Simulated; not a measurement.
Given this structure:

```xyz
4
Lattice="4.5326 0.0000 0.0000 0.0000 4.5326 0.0000 0.0000 0.0000 6.4100" Properties=species:S:1:pos:R:3 pbc="T T T"
Cd    0.0000    0.0000    0.0000
Te    2.2663    0.0000    1.8275
Cd    2.2663    2.2663    3.2050
Te    0.0000    2.2663    5.0325
```

**What would you see if this were drawn?**

The solid is CdTe. Space group: Imm2 (No. 44). Lattice: body-centred orthorhombic. It has 4 atoms to the cell (2 Cd, 2 Te). The polyhedra are CdTe4 tetrahedra; they share corners. Cd bonds to four Te in a distorted tetrahedral arrangement at 2.65 to 2.91 Å. Te bonds to four Cd in a distorted tetrahedral arrangement at 2.65 to 2.91 Å. The bonds build a three-dimensional framework.

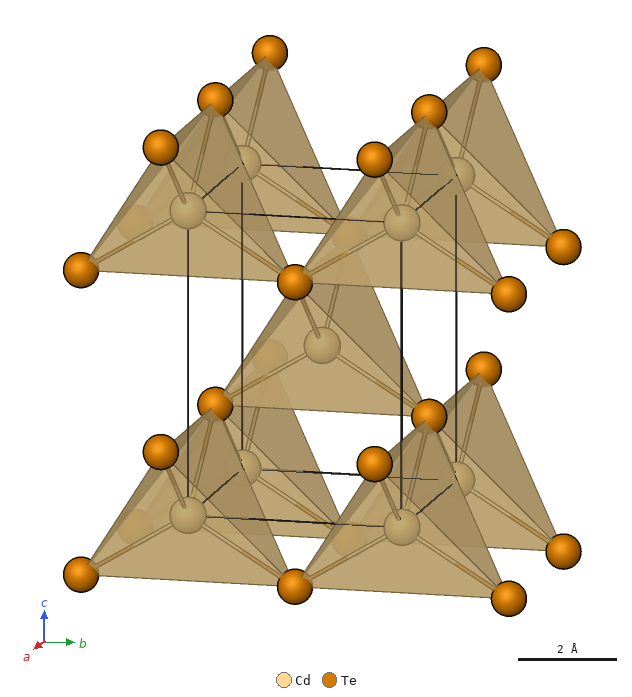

A polyhedral rendering, viewed slightly off an axis. The lines enclose the conventional unit cell; boundary atoms appear with their images. Some atoms of the next cells are drawn as well.

Origin of the cell: a structure as deposited in the Crystallography Open Database. The cell was then strained or its atoms displaced on purpose. It went into a calculation with the program.

At this level of theory the run's own cell isn't at rest (compressed, at 5 GPa and force components up to 1.1 eV/Å), so its distances can differ from those at equilibrium, the more so the softer the solid.

The PBE single point behind this (2 atoms in its input) needed 6.6 s of wall time on one thread of Intel Xeon Platinum 8488C (Sapphire Rapids), with a peak memory of 0.49 GiB. Launch command: `dft run input.yaml --threads 1 --pin off --max-ram 2560MiB --backend cpu --events-out ev --progress --plain --runs-dir out`. The host was shared, so the time is rough. The program was a development build.
